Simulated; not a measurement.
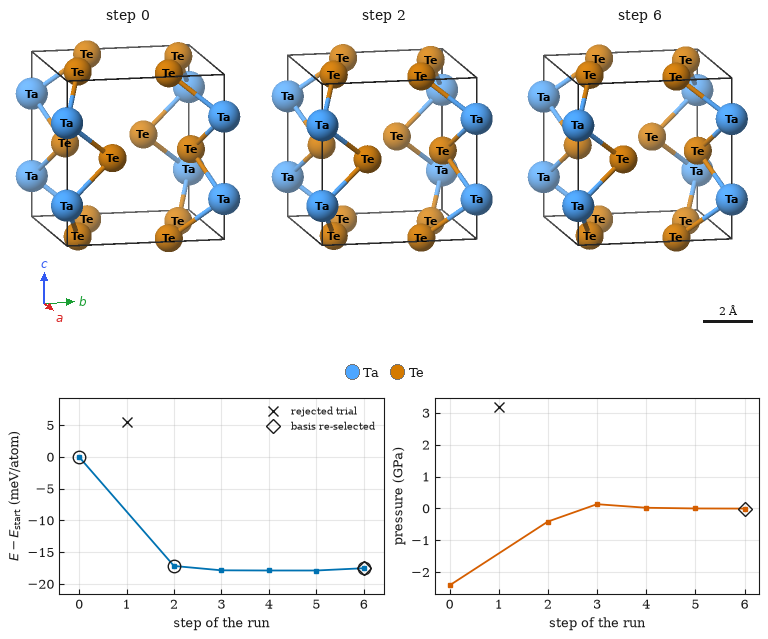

Frames of a relaxation of a crystal of TaTe₄ (set up in P4/mcc), marked on the history of the run. The picture is a ball-and-stick view of the cell of the calculation, seen slightly off an axis.

Case: relaxed again under DFT PBE+D3(BJ), scalar-relativistic, plane waves, PAW.

The calculation used an electronic-structure code, DFT PBE+D3(BJ), scalar-relativistic, plane waves, PAW. Settings: plane-wave cutoff 420 eV; k-point mesh 6 × 6 × 6; occupations gaussian; smearing width 0.1 eV; no spin polarisation; cell and atoms relaxed; force threshold 0.005 eV/Å; at most 50 steps.

### What happens along the run?

Over 4 accepted moves (6 points after the start) the energy falls by 17.5 meV per atom. The largest force component goes from 0.0076 to 0.0016 eV/Å. Pressure: −2.41 GPa at the start and 0.00 GPa at the end. The line search rejected the trial step at point 1 of the run. The SCF was repeated once at an unchanged geometry on a basis and grid sized afresh for the cell, which shifted the energy by 0.4 meV per atom at most. The largest moves relative to the cell, 0.065 Å, are those of Te atoms. Ta stays in place. The volume changes by −6.9 %, with a = b 6.642 → 6.489 Å (−2.3 %), c 6.923 → 6.755 Å (−2.4 %). Near-neighbour distances that change, for instance: Ta–Ta 3.462 → 3.377 Å, Te–Te 3.017 → 2.949 Å, Ta–Te 2.899 → 2.878 Å. Bond angles that change, for instance: Ta–Te–Te 112.5° → 110.1°. The space group stays P4/mcc (No. 124). Cost: 3.6 min on 2 threads of Arm Neoverse V2, on a shared host, peak memory 1.2 GiB. From step 0 to 2: Te atoms move most (0.05 Å), volume −5.8 %, energy −17.2 meV per atom. From step 2 to 6: volume −1.2 %, energy −0.4 meV per atom.
